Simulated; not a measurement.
Geometry relaxation of HfB

The run: geometry relaxation of HfB (Fm-3m, 2 atoms in the cell). Method and program: DFT PBEsol, scalar-relativistic, plane waves, PAW, no spin polarisation.

The structure derives from an entry of the Crystallography Open Database. It belongs to a series of runs on one base structure; here: relaxed at 8 GPa. Figures and captions count atoms from 1; the log counts them from 0 in places.

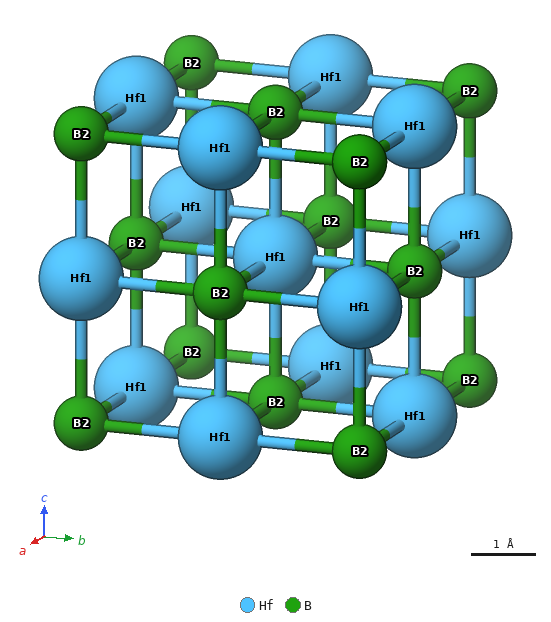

*The starting structure (ball-and-stick view of the cell 4 times as large as that of the calculation, set on its symmetry axes, seen slightly off an axis; atoms are numbered from 1 in the order of the input). An atom can appear more than once, as a periodic image.*

Near neighbours in the periodic cell (some may lie outside the picture): Hf has 6 B at 2.36 Å; B has 6 Hf at 2.36 Å.

### The input
```yaml
crystal:
  lattice:
    - [0.0, 2.3605947547, 2.3605947547]
    - [2.3605947547, 0.0, 2.3605947547]
    - [2.3605947547, 2.3605947547, 0.0]
  atoms:
    - { symbol: Hf, position: [0.5, 0.5, 0.5] }
    - { symbol: B, position: [0.0, 0.0, 0.0] }
basis:
  ecutwfc: 420
kpoints:
  mp_grid: { grid: [16, 16, 16] }
hamiltonian:
  xc: pbesol
scf:
  occupations: { method: gaussian, width: 0.1 }
output:
  forces: true
  stress: true
  eigenvalues: true
  write_density: true
  write_potential: true
  elf: true
  volumetric_format: npy
relax:
  adjacent_minimum: "off"
  f_tol: 0.008
  max_steps: 50
  cell: { stress_tol: 0.08, p_target: 8.0 }
```

Machine: 1 thread of Arm Neoverse V2, 24 GiB of memory available, shared host.

Run as:
```bash
dft run input.yaml --threads 1 --pin off --max-ram 2560MiB --backend cpu --events-out ev --progress --plain --runs-dir out
```

### What the program printed
```
Engine: dft, aarch64-unknown-linux-gnu
Pseudopotentials: kind: paw
Pseudopotential: Hf, paw, valence charge 26, recommended cutoff 420 eV (normal), Hf.paw
Pseudopotential: B, paw, valence charge 3, recommended cutoff 420 eV (normal), B.paw
Functional definition: PBEsol
  exchange = pbesol_x
  correlation = pbesol_c
Crystal: 2 atoms, lattice volume = 26.308 Å³
Basis set: ecut = 420 eV, 531 PW (Γ), exchange–correlation on 48×48×48 points (8 copies of the dense FFT grid, shifted against one another)
Bands: 19, of which v1, the nominal top of the filled ones, is band 15 counted from 1 (14 counted from 0)
Symmetry: 48 space group operations
Space group: Fm-3m (ITA 225), of the structure as read, at distance tolerance 3.0e-5 Å
k-points: 145 of 4096
Non-local potential: Hf, projectors of the file, l = 0: 3, l = 1: 2, l = 2: 2, l = 3: 3
Non-local potential: B, projectors of the file, l = 0: 2, l = 1: 2, l = 2: 1
PAW form: soft (Blöchl's): semilocal exchange-correlation on the pseudo side does not see the compensation charge
PAW frozen core: Hf, regenerated for the run's functional, and the local potential with it (the file was generated under x = pbe(κ = 0.804, μ = 0.2195149727645171), c = pbe(β = 0.06672455060314922))
PAW frozen core: B, regenerated for the run's functional, and the local potential with it (the file was generated under x = pbe(κ = 0.804, μ = 0.2195149727645171), c = pbe(β = 0.06672455060314922))
PAW one-centre angular grid: Hf, 590 points (default); XC on 64 Gauss nodes
PAW one-centre angular grid: B, 110 points (default); XC on 64 Gauss nodes
Initial density: superposition of atomic densities (neutral atoms: chi_scale 0, normalization atom), corrected by the library's trained network
Initial wavefunctions: pseudopotential atomic-orbital guess
Functional: x = pbesol(κ = 0.804, μ = 0.12345679012345678), c = pbesol(β = 0.046)
SCF iter   1: F=—  HF=-15751.542503 eV  |F-HF|=—  |Δ(HF+E_count)|=         —  Δρ=5.68e-3  dr2=1.14e-2  ethr=1.77e-3  ⟨swp⟩=4.5  Hψ=10995  notcnv=0
preconditioner: auto → Kerker (q_TF=auto, 2.773 Å⁻¹)  [metal: Δε(μ)=0.012 eV  Ē_g=17.893 eV  σ=0.100 eV  W_gap=0.07  n_scr=14 (ndim 8)  ℏωp=37.6 eV  f_vac=0.000  D(μ)=0.83/eV (n_scr^D=8)]
SCF iter   2: F=—  HF=-15751.539804 eV  |F-HF|=—  |Δ(HF+E_count)|=   2.70e-3  Δρ=3.14e-3  dr2=3.43e-3  ethr=3.95e-5  ⟨swp⟩=1.1  Hψ=3935  notcnv=0
SCF iter   3: F=—  HF=-15751.538819 eV  |F-HF|=—  |Δ(HF+E_count)|=   9.85e-4  Δρ=5.30e-4  dr2=6.08e-5  ethr=1.18e-5  ⟨swp⟩=2.9  Hψ=4243  notcnv=0  defer=3
SCF iter   4: F=—  HF=-15751.538766 eV  |F-HF|=—  |Δ(HF+E_count)|=   5.31e-5  Δρ=3.48e-4  dr2=3.55e-5  ethr=2.10e-7  ⟨swp⟩=2.6  Hψ=5027  notcnv=0  defer=3
SCF iter   5: F=—  HF=-15751.538758 eV  |F-HF|=—  |Δ(HF+E_count)|=   8.58e-6  Δρ=1.60e-4  dr2=7.72e-6  ethr=1.23e-7  ⟨swp⟩=2.5  Hψ=4585  notcnv=0  defer=3
SCF iter   6: F=—  HF=-15751.538753 eV  |F-HF|=—  |Δ(HF+E_count)|=   4.98e-6  Δρ=3.45e-5  dr2=3.30e-7  ethr=2.66e-8  ⟨swp⟩=2.0  Hψ=4774  notcnv=0  defer=3
SCF iter   7: F=-15751.538752 eV  HF=-15751.538752 eV  |F-HF|=4.49e-10  |Δ(HF+E_count)|=   5.58e-7  Δρ=6.65e-6  dr2=9.30e-9  ethr=3.45e-10  ⟨swp⟩=10.9  Hψ=23421  notcnv=0
SCF 1 converged in 7 iterations: F = -15751.538752 eV  dr2 = 9.30e-9
  Residual-converged pass: ⟨swp⟩=1.1  Hψ=3344  notcnv=0  max |occ|·‖R‖ = 7.1e-9 eV (tolerance 1.0e-8 eV)  dr2=9.30e-9  dr2_onsite=6.51e-9  max |Δocc| = 1.4e-10
  greatest PAW one-centre occupation: 0.998 electrons in one spin orbital (limit 2), on the Hf atom at site 0 (counted from 0), in its partial waves of l = 3
relax step   1: F+E_penalty+E_count = -15751.53875225 eV  Δ(F+E_penalty+E_count) = +0.000e0 eV  max|allowed force component| = 4.296e-29 eV/Å  Δτ_max = 0.0000 Å  P = +8.134 GPa  Ω = 26.308 Å³  (7 SCF iters, dr2 threshold 1.00e-7 eV, accepted)
Crystal: 2 atoms, lattice volume = 26.339 Å³
Initial density: handed on by an earlier stage of this run
Initial wavefunctions: those handed on with the density
iter 1 solved again at ethr=1.50e-8 eV; its pass at ethr=3.10e-3 eV (dr2=4.36e-6 eV) is discarded
SCF iter   1: F=—  HF=-15751.540272 eV  |F-HF|=—  |Δ(HF+E_count)|=         —  Δρ=1.03e-4  dr2=3.85e-6  ethr=1.50e-8  ⟨swp⟩=2.0  Hψ=13924  notcnv=0
preconditioner: auto → Kerker (q_TF=auto, 2.772 Å⁻¹)  [metal: Δε(μ)=0.005 eV  Ē_g=17.895 eV  σ=0.100 eV  W_gap=0.03  n_scr=14 (ndim 8)  ℏωp=37.6 eV  f_vac=0.000  D(μ)=0.83/eV (n_scr^D=8)]
SCF iter   2: F=—  HF=-15751.540273 eV  |F-HF|=—  |Δ(HF+E_count)|=   7.55e-7  Δρ=4.92e-5  dr2=8.77e-7  ethr=1.33e-8  ⟨swp⟩=2.6  Hψ=4217  notcnv=0
SCF iter   3: F=—  HF=-15751.540273 eV  |F-HF|=—  |Δ(HF+E_count)|=   1.83e-7  Δρ=1.35e-5  dr2=5.67e-8  ethr=3.02e-9  ⟨swp⟩=2.0  Hψ=4230  notcnv=0
SCF iter   4: F=-15751.540273 eV  HF=-15751.540273 eV  |F-HF|=7.95e-9  |Δ(HF+E_count)|=   4.49e-8  Δρ=8.68e-6  dr2=1.88e-8  ethr=1.55e-10  ⟨swp⟩=8.1  Hψ=16924  notcnv=0
SCF 2 converged in 4 iterations: F = -15751.540273 eV  dr2 = 1.88e-8
relax step   2: F+E_penalty+E_count = -15751.54027280 eV  Δ(F+E_penalty+E_count) = -1.521e-3 eV  max|allowed force component| = 1.920e-29 eV/Å  Δτ_max = 0.0000 Å  P = +7.888 GPa  Ω = 26.339 Å³  energy of the carried Pulay correction = -2.072e-5 eV  (4 SCF iters, dr2 threshold 4.50e-8 eV, accepted)
Crystal: 2 atoms, lattice volume = 26.325 Å³
iter 1 solved again at ethr=3.38e-9 eV; its pass at ethr=3.10e-3 eV (dr2=9.79e-7 eV) is discarded
SCF iter   1: F=—  HF=-15751.539586 eV  |F-HF|=—  |Δ(HF+E_count)|=         —  Δρ=4.96e-5  dr2=8.52e-7  ethr=3.38e-9  ⟨swp⟩=2.0  Hψ=13846  notcnv=0
preconditioner: auto → Kerker (q_TF=auto, 2.773 Å⁻¹)  [metal: Δε(μ)=0.005 eV  Ē_g=17.894 eV  σ=0.100 eV  W_gap=0.03  n_scr=14 (ndim 8)  ℏωp=37.6 eV  f_vac=0.000  D(μ)=0.83/eV (n_scr^D=8)]
SCF iter   2: F=—  HF=-15751.539588 eV  |F-HF|=—  |Δ(HF+E_count)|=   1.44e-6  Δρ=2.21e-5  dr2=1.76e-7  ethr=2.94e-9  ⟨swp⟩=3.0  Hψ=4436  notcnv=0
SCF iter   3: F=—  HF=-15751.539588 eV  |F-HF|=—  |Δ(HF+E_count)|=   4.95e-8  Δρ=5.70e-6  dr2=1.04e-8  ethr=1.07e-10  ⟨swp⟩=6.1  Hψ=17725  notcnv=0
SCF iter   4: F=-15751.539588 eV  HF=-15751.539588 eV  |F-HF|=1.07e-9  |Δ(HF+E_count)|=   9.33e-9  Δρ=2.30e-6  dr2=9.67e-10  ethr=3.60e-11  ⟨swp⟩=7.5  Hψ=15513  notcnv=0
SCF 3 converged in 4 iterations: F = -15751.539588 eV  dr2 = 9.67e-10
relax step   3: F+E_penalty+E_count = -15751.53958755 eV  Δ(F+E_penalty+E_count) = +6.853e-4 eV  max|allowed force component| = 2.113e-29 eV/Å  Δτ_max = 0.0000 Å  P = +8.000 GPa  Ω = 26.325 Å³  energy of the carried Pulay correction = -1.130e-5 eV  (4 SCF iters, dr2 threshold 3.12e-8 eV, accepted)
Initial wavefunctions: pseudopotential atomic-orbital guess (no wavefunctions were taken with the density)
iter 1 solved again at ethr=1.78e-9 eV; its pass at ethr=3.10e-3 eV (dr2=5.16e-7 eV) is discarded
SCF iter   1: F=—  HF=-15751.539596 eV  |F-HF|=—  |Δ(HF+E_count)|=         —  Δρ=2.46e-6  dr2=1.04e-9  ethr=1.78e-9  ⟨swp⟩=4.2  Hψ=20738  notcnv=0
preconditioner: auto → Kerker (q_TF=auto, 2.773 Å⁻¹)  [metal: Δε(μ)=0.005 eV  Ē_g=17.895 eV  σ=0.100 eV  W_gap=0.03  n_scr=14 (ndim 8)  ℏωp=37.6 eV  f_vac=0.000  D(μ)=0.83/eV (n_scr^D=8)]
SCF iter   2: F=—  HF=-15751.539598 eV  |F-HF|=—  |Δ(HF+E_count)|=   1.66e-6  Δρ=2.13e-6  dr2=8.38e-10  ethr=3.59e-12  ⟨swp⟩=2.1  Hψ=4844  notcnv=0
SCF iter   3: F=—  HF=-15751.539598 eV  |F-HF|=—  |Δ(HF+E_count)|=  3.06e-10  Δρ=3.81e-7  dr2=4.11e-11  ethr=1.00e-12  ⟨swp⟩=5.2  Hψ=15496  notcnv=0
SCF iter   4: F=—  HF=-15751.539598 eV  |F-HF|=—  |Δ(HF+E_count)|=  1.75e-10  Δρ=2.58e-7  dr2=2.04e-11  ethr=1.00e-12  ⟨swp⟩=6.3  Hψ=12956  notcnv=0
SCF iter   5: F=-15751.539598 eV  HF=-15751.539598 eV  |F-HF|=3.64e-12  |Δ(HF+E_count)|=  3.64e-12  Δρ=9.05e-8  dr2=2.41e-12  ethr=1.00e-12  ⟨swp⟩=5.5  Hψ=12089  notcnv=0
SCF 4 converged in 5 iterations: F = -15751.539598 eV  dr2 = 2.41e-12
relax step   4: F+E_penalty+E_count = -15751.53959808 eV  Δ(F+E_penalty+E_count) = -1.053e-5 eV  max|allowed force component| = 2.301e-29 eV/Å  Δτ_max = 0.0000 Å  P = +8.000 GPa  Ω = 26.325 Å³  stress off target by 2.91e-4 GPa  SCF on the basis re-selected at this cell (its energy is not comparable with the rows above)  (5 SCF iters)
```

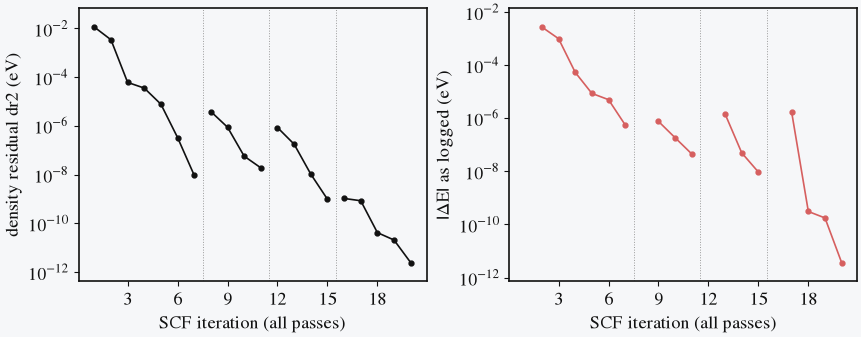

*Convergence of the self-consistent field: density residual dr2 and size of the energy change against the SCF iteration. The dotted lines part the SCF passes of the relaxation: geometry steps, rejected trials and re-solves on a re-selected basis.*

The passes take 7, 4, 4 and 5 iterations.

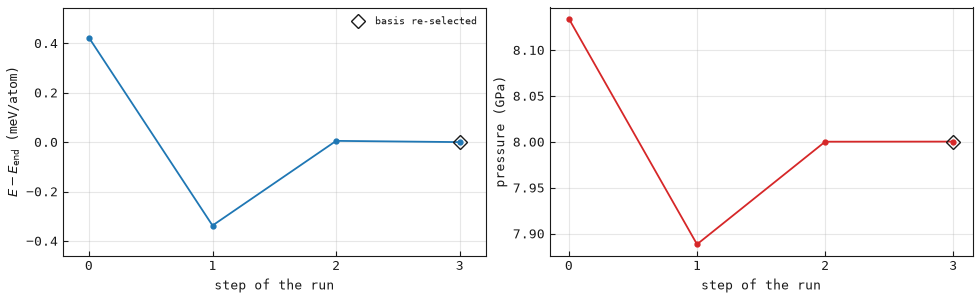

*Progress of the relaxation, step by step (the first geometry is step 0 here and step 1 in the log).*

After 2 geometry steps the energy has fallen by 0.4 meV per atom. All forces vanish by symmetry, so only the cell relaxes. The pressure goes from 8.13 to 8.00 GPa. The atoms keep their places relative to the cell (all moves are under 0.005 Å). Cell: a = b = c 4.721 → 4.722 Å (0.0 %). Volume +0.1 %. The space group stays Fm-3m (No. 225). A last SCF at the same geometry on a re-selected plane-wave basis shifts the energy by next to nothing (0.0 meV per atom).

```
basis re-selected at this cell: Δ(F+E_penalty+E_count) = -1.053e-5 eV, ΔP = +0.000 GPa vs the last step (what re-selecting the basis moved, of the pressure what is left beyond the Pulay correction that the steps carried, after the strain that the cell walked since its last selection, with what the two solves' SCF thresholds leave and, on support functions, any second-order correction that the steps lacked; it is no measure of the basis error at this ecutwfc). This SCF's stress stands 2.91e-4 GPa from its target on what of the cell is left free (relax.cell.stress_tol is 8.00e-2 GPa) and its largest allowed force component is 2.30e-29 eV/Å (relax.f_tol is 8.00e-3 eV/Å): within both
SCF converged after 5 iterations
Free energy (F): -15751.539598 eV
Harris-Foulkes:  -15751.539598 eV  (|F-HF|=3.64e-12)
Internal energy: -15751.535424 eV  (E = F + TS)
E sigma→0 (E₀):  -15751.537511 eV
Entropy (-TS):   -0.004174 eV (-2.087 meV/atom)
Fermi energy:    18.200470 eV
--- Per-component energies (eV) ---
  E_band       = 73.041351
  E_kinetic    = 473.868888
  E_local      = -5194.136861  (includes V_loc(G=0)·N_el)
  E_nonlocal   = -1224.949474
  E_hartree    = 2454.677792
  E_xc         = -330.794077
  E_vxc        = -305.555987  (∫ρ·V_xc dr)
  E_paw        = -6883.827459  (= ΣΔE_a)
  E_vpaw       = 1414.459289  (= ΣTr[D̂ρ^β])
  E_aug_tail   = -0.000005  (compensation charges beyond the density's cutoff)
  E_ewald      = -5047.640030
  E_core_change = 1.265803  (= ΣΔE_core)
  E_smearing   = -0.004174  (= −TS)
  E_closure    = -0.000000  (closes the sum)
  Σ components = -15751.539598   (vs F -15751.539598, Δ=0.00e0)
--- Forces (eV/Å), atoms counted from 1 ---
  atom   1  Hf     0.00000000    -0.00000000     0.00000000
  atom   2  B     -0.00000000    -0.00000000    -0.00000000
  max |Σ_I F_I| component: 4.65e-29 eV/Å
--- Stress (GPa, compression-positive) ---
        8.000291      -0.000000      -0.000000
       -0.000000       8.000291      -0.000000
       -0.000000      -0.000000       8.000291
  P = ⅓ Tr σ = 8.0003 GPa (80.003 kbar)
--- Band table (eV; the first three rows and the last of 145) ---
  k-point 0: bands = ["-41.9442", "-10.4625", "-10.4625", "-10.4625", "8.0518", "8.0590", "8.0590", "8.0590", "8.1294", "8.1294", "8.1294", "8.8480", "20.2546", "20.2546", "20.2546", "22.0585", "22.0585", "22.0585", "22.1114"]
  k-point 1: bands = ["-41.9429", "-10.4857", "-10.4649", "-10.4649", "8.0531", "8.0580", "8.0609", "8.0609", "8.1274", "8.1274", "8.1294", "8.9533", "19.8783", "20.1970", "20.1970", "21.1606", "21.1606", "22.2523", "23.2756"]
  k-point 2: bands = ["-41.9394", "-10.5511", "-10.4718", "-10.4718", "8.0538", "8.0585", "8.0664", "8.0664", "8.1219", "8.1219", "8.1297", "9.2614", "19.0756", "19.6578", "19.6578", "21.0026", "21.0026", "22.5633", "24.5905"]
  k-point 144: bands = ["-41.9000", "-10.8301", "-10.8301", "-10.6724", "8.0794", "8.0826", "8.0826", "8.0934", "8.1041", "8.1048", "8.1048", "12.6607", "16.8320", "16.8320", "16.9396", "23.3779", "23.3779", "25.4838", "25.4911"]
--- Relaxed structure (3 steps of the walk, 3 accepted, 1 SCFs on fresh bases) ---
  F+E_penalty+E_count = -15751.53959808 eV   max|allowed force component| = 2.301e-29 eV/Å   (the final SCF, on the basis selected at the relaxed cell)
  cell:  # Å, volume = 26.3252 Å³
    - [-8.152595252632945e-34, 2.3610975365259175, 2.3610975365259175]
    - [2.3610975365259175, -1.2738430082238973e-34, 2.3610975365259175]
    - [2.3610975365259175, 2.3610975365259175, 8.916901057567282e-34]
  atoms:
    - { symbol: Hf, position: [0.5, 0.5, 0.5] }
    - { symbol: B, position: [6.30756087533126e-38, -1.0291283530754322e-37, -8.299422203467909e-38] }
```

### Trajectory as extended XYZ (Å, eV, eV/Å), 4 frames, from step=1 to step=4
```
2
Lattice="0.0000 2.3606 2.3606 2.3606 0.0000 2.3606 2.3606 2.3606 0.0000" Properties=species:S:1:pos:R:3:forces:R:3 step=1 energy=-15751.53875 pressure_GPa=8.13
Hf    2.3606    2.3606    2.3606    0.0000   0.0000   0.0000
B     0.0000    0.0000    0.0000    0.0000   0.0000   0.0000
2
Lattice="0.0000 2.3615 2.3615 2.3615 0.0000 2.3615 2.3615 2.3615 0.0000" Properties=species:S:1:pos:R:3:forces:R:3 step=2 energy=-15751.54027 pressure_GPa=7.89
Hf    2.3615    2.3615    2.3615    0.0000   0.0000   0.0000
B     0.0000    0.0000    0.0000    0.0000   0.0000   0.0000
2
Lattice="0.0000 2.3611 2.3611 2.3611 0.0000 2.3611 2.3611 2.3611 0.0000" Properties=species:S:1:pos:R:3:forces:R:3 step=3 energy=-15751.53959 pressure_GPa=8.00
Hf    2.3611    2.3611    2.3611    0.0000   0.0000   0.0000
B     0.0000    0.0000    0.0000    0.0000   0.0000   0.0000
2
Lattice="0.0000 2.3611 2.3611 2.3611 0.0000 2.3611 2.3611 2.3611 0.0000" Properties=species:S:1:pos:R:3:forces:R:3 step=4 energy=-15751.53960 pressure_GPa=8.00
Hf    2.3611    2.3611    2.3611    0.0000   0.0000   0.0000
B     0.0000    0.0000    0.0000    0.0000   0.0000   0.0000
```

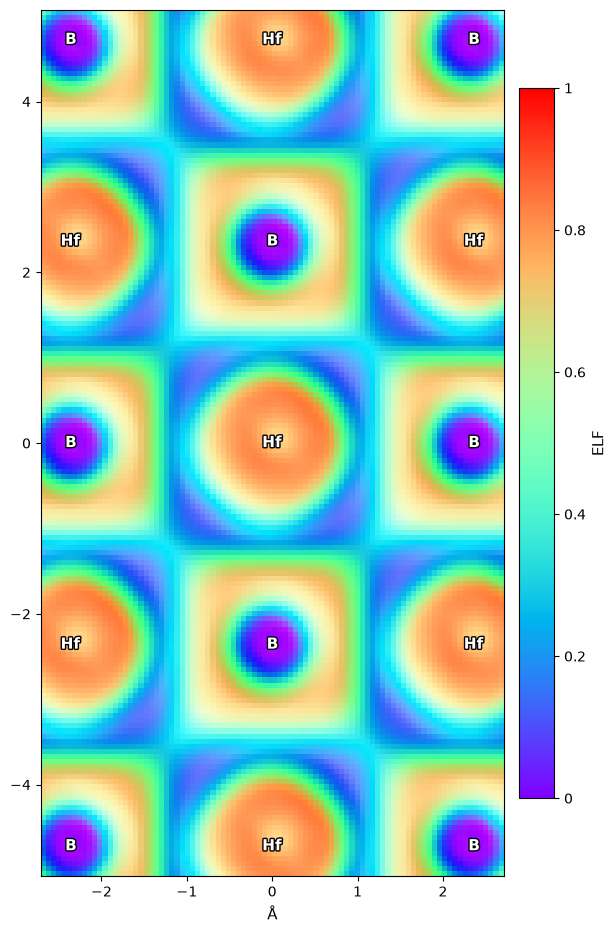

*ELF on the (001) plane of the conventional cell.*

Atoms in the plane: Hf and B. Hf–B (2.36 Å): the ELF is about 0.25 at the midpoint; no shared pair; the contact is polar. The strong features right at Hf lie inside the PAW spheres (semicore, d or f shells) and say nothing about bonding. In a PAW calculation such maps are meaningful between the atoms, not at the nuclei.

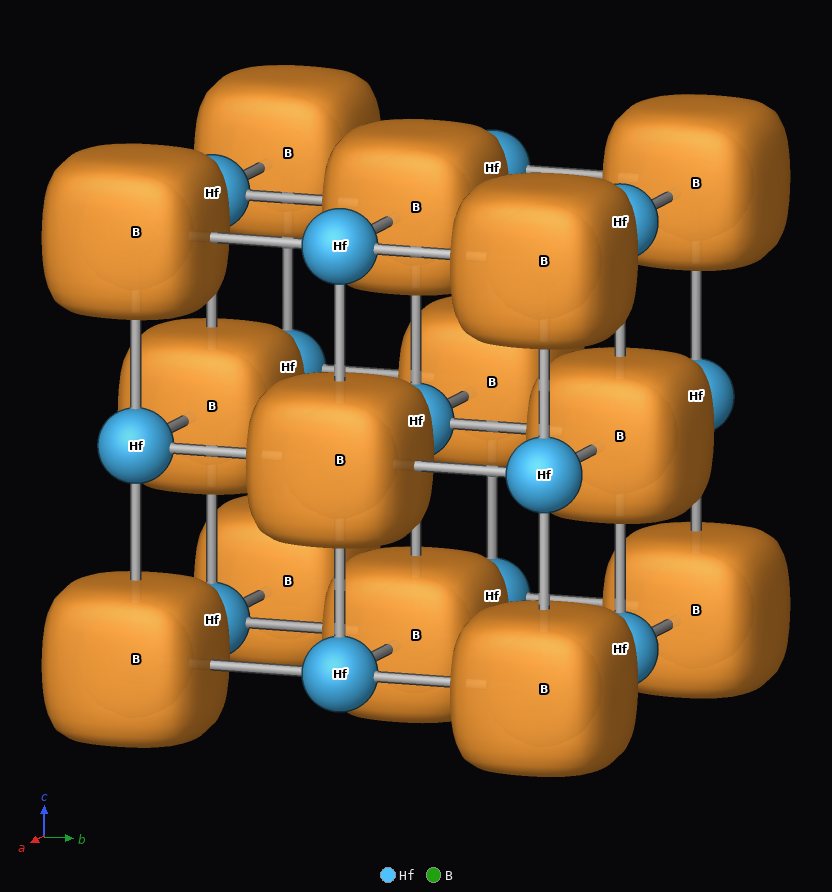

*Isosurface of the electron localisation function at 0.65 (orange), seen slightly off an axis. Only the valence region is drawn (cores and ρ < 0.01 e/Å³ removed). Sticks mark near contacts. The outline is the cell set on symmetry axes.*

Profiles from the grid: Hf–B (2.36 Å): the ELF is about 0.25 at the midpoint (no shared pair; the contact is polar).

### Key numbers

```json
{"quantity": "outcome", "value": "converged"}
{"quantity": "space group (tolerance 0.01 Å)", "value": "Fm-3m (225)"}
{"quantity": "electrons treated", "value": "29"}
{"quantity": "free energy", "value": "−15751.5396 eV"}
{"quantity": "Fermi energy", "value": "18.200 eV"}
{"quantity": "gap on the k-point mesh", "value": "none (metallic)"}
{"quantity": "pressure", "value": "8.00 GPa"}
{"quantity": "final volume", "value": "26.33 Å³"}
{"quantity": "largest force (length of the vector) at the end", "value": "under 0.001 eV/Å"}
{"quantity": "final cell", "value": "a = 3.339 Å, b = 3.339 Å, c = 3.339 Å, α = 60.00°, β = 60.00°, γ = 60.00°"}
{"quantity": "wall time", "value": "16 s"}
{"quantity": "peak memory", "value": "0.37 GiB"}
```

### Notes

Spin–orbit coupling is left out, which matters for Hf. The cell was relaxed to the target pressure of the input; what is minimised is then the enthalpy E + pV.
